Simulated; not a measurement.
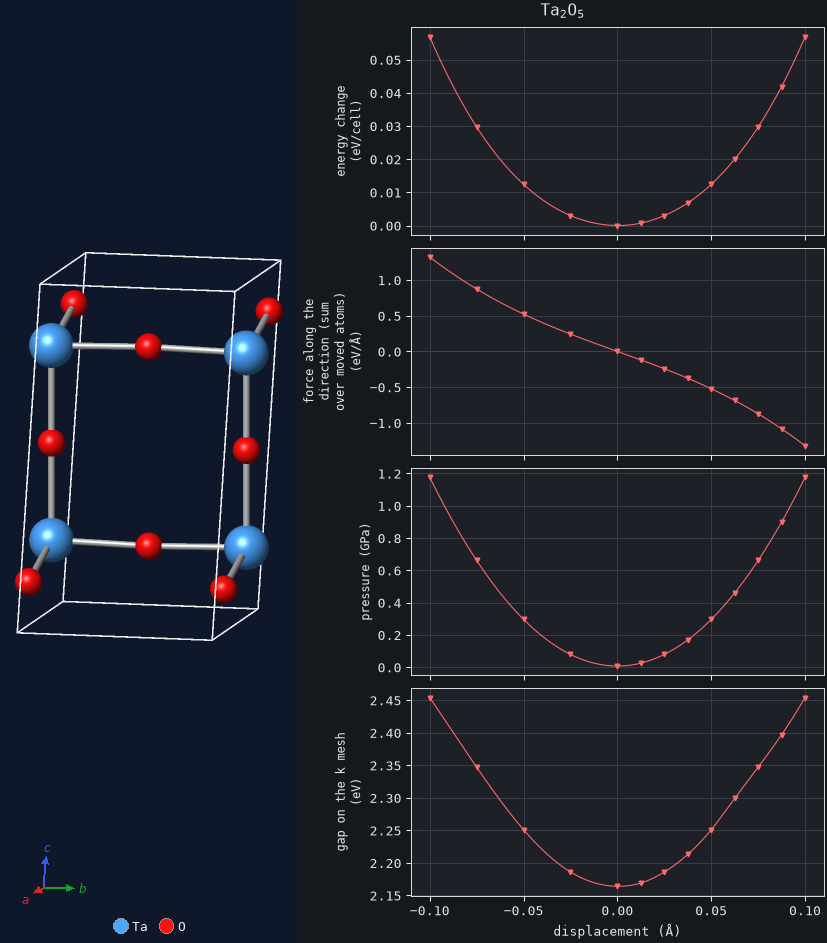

The plot gives the computed energy change, force along the direction (sum over moved atoms), pressure and gap on the k mesh against displacement for Ta₂O₅, space group P2/m (No. 10). The cell is drawn beside the plot.

Structure:
```
CELL_PARAMETERS angstrom
3.83938 0.00000 -0.02739
0.00000 3.85982 0.00000
-1.86453 0.00000 6.51732
ATOMIC_POSITIONS crystal
Ta 0.64637 0.00000 0.79215
Ta 0.35363 0.00000 0.20785
O 0.65055 0.50000 0.79907
O 0.34945 0.50000 0.20093
O 0.18550 0.00000 0.87029
O 0.81450 0.00000 0.12971
O 0.50000 0.00000 0.50000
```

Method: all atoms of one element of a crystal moved along a line, all else fixed, by plane-wave density functional theory with PAW datasets, free energies less that of the undisturbed cell, pressure positive in compression; scalar-relativistic. Level: PBEsol, no spin polarisation.

wave cutoff 420 eV; k mesh 8×8×4; occupations Gaussian; smearing width 0.05 eV; k shift (0, 0, 0) (mesh steps); start relaxed; moved element O; direction (0.7071, −0.7071, 0) (Cartesian unit vector).

The points at displacement −0.075, −0.025, 0.05 and 0.1 follow from computed ones by symmetry.

Is the given structure stable along this path?

Yes: the energy rises on both sides of the starting structure, which is therefore a minimum along this path.

What does the force along the direction (sum over moved atoms) do across the range?

It falls from 1.32 eV/Å at displacement −0.1000 Å to −1.32 eV/Å at 0.1000 Å, and changes sign near 0.000 Å.

Read off the course of the pressure.

It goes from 1.176 GPa at displacement −0.1000 Å to 1.176 GPa at 0.1000 Å, not monotonically, with a low of 0.007 GPa at 0.0000 Å.

Time and hardware: 9 of the runs behind this (PBEsol single point; inputs of 7 atoms) took 3.7 to 29 s of wall time each (median 20 s), on 2 threads of AMD EPYC 9R45 (Zen 5) or Arm Neoverse V2. Launch command: `dft run input.yaml --threads 2 --pin off --max-ram 5120MiB --backend cpu --events-out ev --progress --plain --runs-dir out`. The hosts were shared, so the times are rough. The program was a development build.
